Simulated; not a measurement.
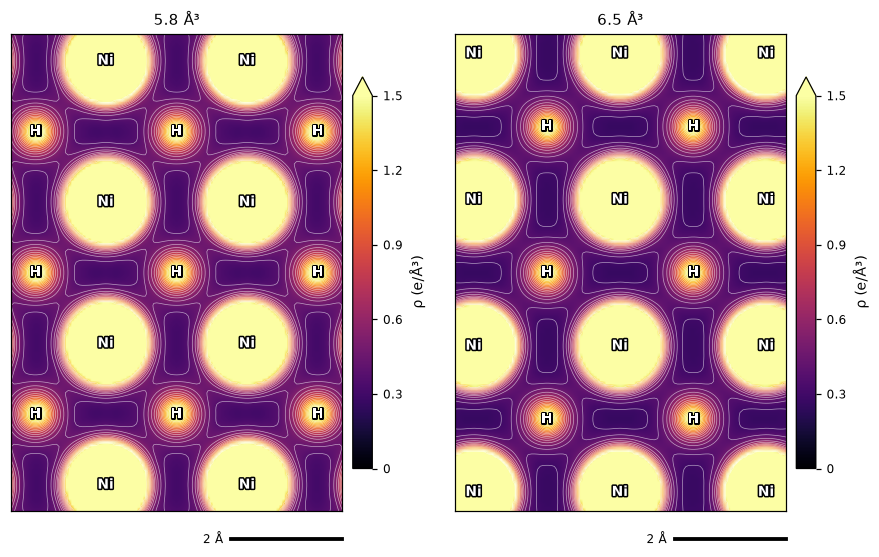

NiH. The valence pseudo-density of cells scaled evenly to different volumes (given per atom above each panel), on the (110) plane of each (indices in the axes of the cell below), at one length scale and on one colour scale.

A structure from a database of computed crystals, not necessarily the ambient phase; the program warned that a starting moment wasn't kept; spin-polarised, but the moments vanished.

Method: Kohn-Sham DFT of a periodic cell, PBE, built-in PAW.

The density is the valence pseudo-density of a PAW calculation; it isn't the true density close to the nuclei.

The largest cell:

```cif
data_structure
_symmetry_space_group_name_H-M 'P 1'
_symmetry_Int_Tables_number 1
_cell_length_a 2.6345
_cell_length_b 2.6345
_cell_length_c 2.6345
_cell_angle_alpha 60.000
_cell_angle_beta 60.000
_cell_angle_gamma 60.000
_cell_volume 12.93
loop_
_atom_site_label
_atom_site_type_symbol
_atom_site_fract_x
_atom_site_fract_y
_atom_site_fract_z
_atom_site_occupancy
Ni1 Ni 0.00000 0.00000 0.00000 1
H1 H 0.50000 0.50000 0.50000 1
```

| volume (Å³/atom) | Ni–H contact in the plane (Å) | ρ at its midpoint (e/Å³) | pressure (GPa) | 
| --- | --- | --- | --- |
| 5.84 | 1.801 | 0.640 | 24.4 | 
| 6.22 | 1.839 | ? | ? | 
| 6.46 | 1.863 | 0.543 | −0.5 | 

Q: What values belong in the row with question marks?

A: Over the known rows ln ρ falls by 2.65 per Å of Ni–H distance (the line through the two), which gives 0.579 e/Å³ at 1.839 Å; the calculation gives 0.580 e/Å³. For the pressure, a straight line in volume between the neighbouring rows gives 9.1 GPa; the calculation gives 7.9, lower because pressure rises ever faster on compression.

Timing: 3 timed runs behind this (PBE single point; inputs of 2 atoms) needed 2.8 to 3.1 s of wall time each, on one thread of Intel Xeon at 2.3 GHz. Launch command: `dft run input.yaml --threads 1 --pin off --max-ram 3584MiB --backend cpu --events-out ev --progress --plain --runs-dir out`. The hosts were shared with other jobs. The program was a development build.
